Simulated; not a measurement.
Input

```
crystal:
  lattice:
    - [5.556395, 0.0, 0.0]
    - [0.0, 3.333597, 0.0]
    - [0.0, 0.0, 6.504995]
  atoms:
    - { symbol: Hf, position: [0.748682, 0.75, 0.607871] }
    - { symbol: Hf, position: [0.251318, 0.25, 0.392129] }
    - { symbol: Hf, position: [0.248682, 0.75, 0.892129] }
    - { symbol: Hf, position: [0.751318, 0.25, 0.107871] }
    - { symbol: O, position: [0.639499, 0.25, 0.4234] }
    - { symbol: O, position: [0.360501, 0.75, 0.5766] }
    - { symbol: O, position: [0.139499, 0.25, 0.0766] }
    - { symbol: O, position: [0.860501, 0.75, 0.9234] }
    - { symbol: O, position: [0.520794, 0.25, 0.841453] }
    - { symbol: O, position: [0.479206, 0.75, 0.158547] }
    - { symbol: O, position: [0.020794, 0.25, 0.658547] }
    - { symbol: O, position: [0.979206, 0.75, 0.341453] }
hamiltonian:
  xc: pbe
  pseudopotentials: { kind: paw }
kpoints:
  mp_grid: { grid: [5, 8, 4] }
scf:
  occupations: { method: gaussian, width: 0.013 }
output:
  forces: true
  stress: true
  eigenvalues: true
  write_density: true
  write_potential: true
  elf: true
  volumetric_format: npy
```

Launched as:

```sh
dft run input.yaml --threads 4 --pin off --max-ram 11264MiB --backend cpu --events-out ev --progress --plain --runs-dir out
```

Below, planes, directions and counts refer to the conventional cell (a = 5.56 Å, b = 3.33 Å, c = 6.50 Å, α = 90.00°, β = 90.00°, γ = 90.00°).

Space group Pnma; a cell that goes back to a database of computed crystals (as listed there, or changed since), not necessarily the ambient phase; computed pressure about 3 GPa in this cell.

Computed with an electronic-structure code, Kohn-Sham DFT of a periodic cell, PBE, built-in PAW.

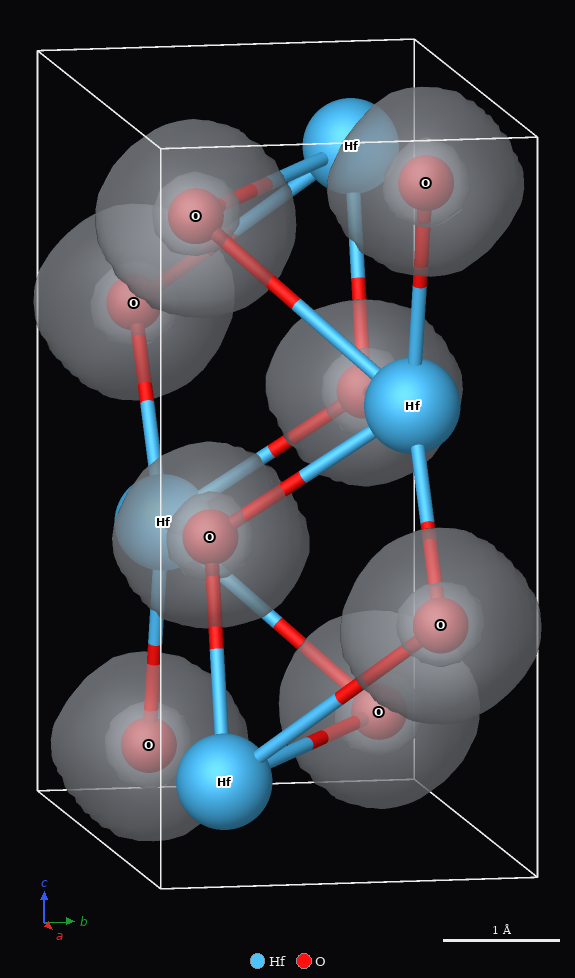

HfO2. Isosurface of the ELF at 0.7 (grey), seen slightly off an axis. Core shells and regions of very low density are left out. Sticks mark near contacts.

In a PAW calculation such maps are meaningful between the atoms, not at the nuclei.

Question: Where are the electrons localised?

Answer: The ELF exceeds this value in eight regions wrapped around O (the valence shell of each), counted in one cell of 12 atoms. Any copies at cell faces, edges or corners count once. Along the contacts the grid gives the following. Hf–O (2.14 Å): the ELF peaks at about 0.85 in the valence shell of O, 0.6 Å from its nucleus, and drops to about 0.20 between the two atoms: no localised pair shows between them. Hf–O (2.27 Å): the ELF peaks at about 0.85 in the valence shell of O, 0.6 Å from its nucleus, and drops to about 0.15 between the two atoms: no localised pair shows between them.

Question: Metal or insulator at this level of theory?

Answer: It is gapped, with a Kohn–Sham gap of 3.5 eV on the k-point mesh, an upper bound to the gap of this method.

The PBE single point behind this (12 atoms in its input) took 12 s on 4 threads of Arm Neoverse V2, with a peak memory of 0.76 GiB. The host was shared with other jobs. The program was a development build.
